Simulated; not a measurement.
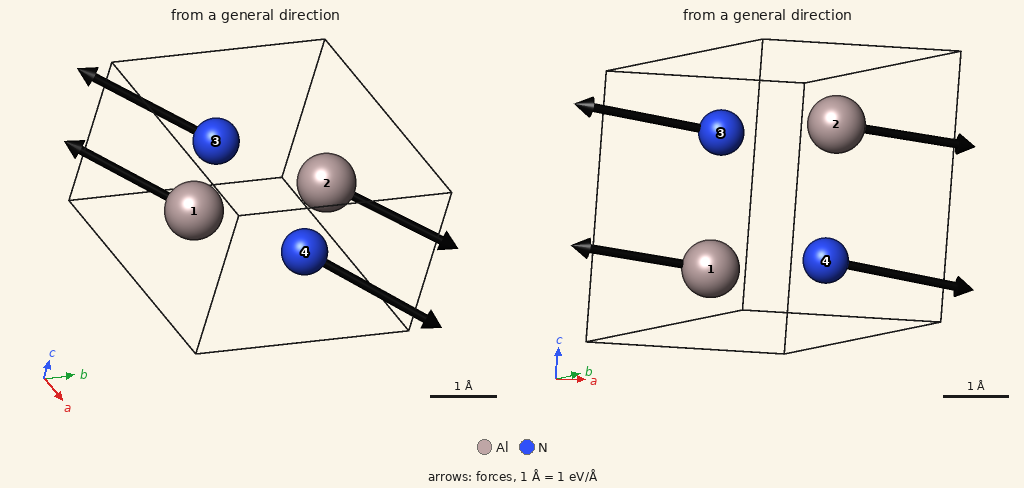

Spheres-only drawing of the structure, looking from two general directions. The parallelepiped is the cell (the run's own, in a reduced setting). The arrows are the computed forces on the atoms.

System: AlN. Level of theory and settings: DFT PBE, scalar-relativistic, plane waves, PAW, a cutoff energy of 420 eV, k-points about 0.25 Å⁻¹ apart, Gaussian smearing of 0.02 eV, no spin polarisation.

Is this an equilibrium geometry?

No. The atoms still feel forces of up to about 2.1 eV/Å, far above a usual threshold of 0.01 to 0.03 eV/Å.

How big are the forces on each element on average?

Mean magnitudes: about Al 1.8 eV/Å, N 2.1 eV/Å.

Provenance: a structure listed in the Materials Project. The cell was then strained or its atoms displaced on purpose. It went into a calculation with the program.

Timing: the PBE single point behind this (4 atoms in its input) took 13 s of wall time on one thread (processor not recorded). The program was a development build.
